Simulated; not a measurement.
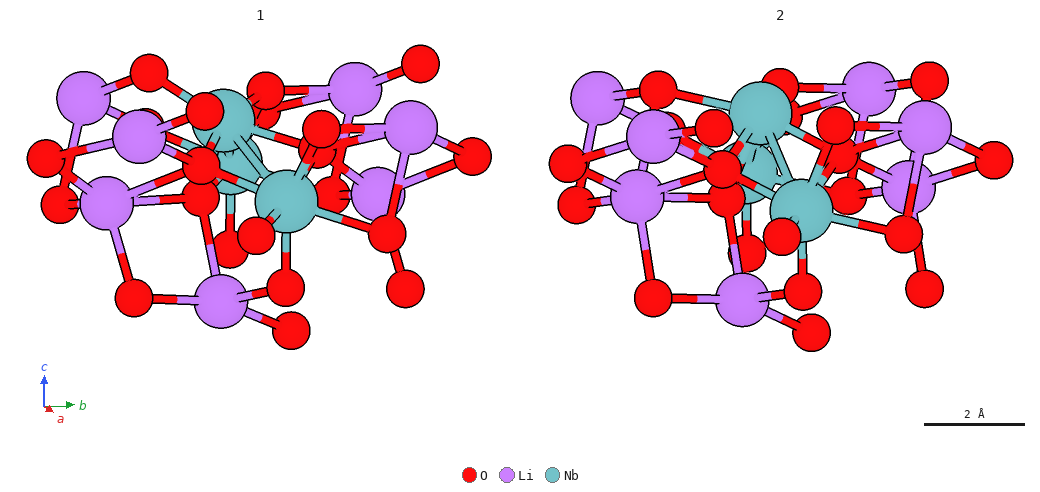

Two geometries of a slab of composition LiNbO$_{3}$ (cut from the R-3 phase), drawn at one scale. One is the start of a relaxation, the other its converged end. Style: ball-and-stick. Shown: the atoms within 5.0 Å of the atom that moves most (axes of the 2 × 1 repeat of the cell, outlined in the plane, without the vacuum (origin shifted)), slightly off an axis.

The calculation used DFT PBEsol, scalar-relativistic, plane waves, PAW. Set-up: plane-wave cutoff 420 eV; k-point mesh 5 × 5 × 1; occupations gaussian; smearing width 0.05 eV; no spin polarisation; dipole correction; atoms relaxed in a fixed cell; force threshold 0.02 eV/Å; at most 60 steps.

Which geometry has the lower energy?

Answer. Structure 1 is the relaxed one. Case: (0 1 2) slab, atoms relaxed. The slab is the (0 1 2) face of LiNbO3. The energy falls by 3.777 eV per cell of the calculation in 12 geometry steps. The largest force component goes from 5 to 0.0076 eV/Å. The largest moves relative to the layer's centre, 0.43 Å, are those of Nb atoms. By element the largest moves are Nb 0.43 Å, O 0.41 Å, Li 0.35 Å. The cell doesn't change. Some distances before and after: Li–O 2.239 → 2.831 Å, Nb–O 2.120 → 1.777 Å, Li–O 2.239 → 2.579 Å, Nb–O 2.120 → 1.871 Å. Bond angles that change, for instance: O–Li–O 90.9° → 111.1°, O–Li–O 88.2° → 105.7°, O–Li–O 160.3° → 144.8°.

Timing: the PBEsol relaxation behind this (30 atoms in its input) needed 4.4 min of wall time on 4 threads of Intel Xeon 6975P-C (Granite Rapids), with a peak memory of 2.6 GiB. Command: `dft run input.yaml --threads 4 --pin off --max-ram 10240MiB --backend cpu --events-out ev --progress --plain --runs-dir out`. The host was shared, so the time is rough. The program was a development build.
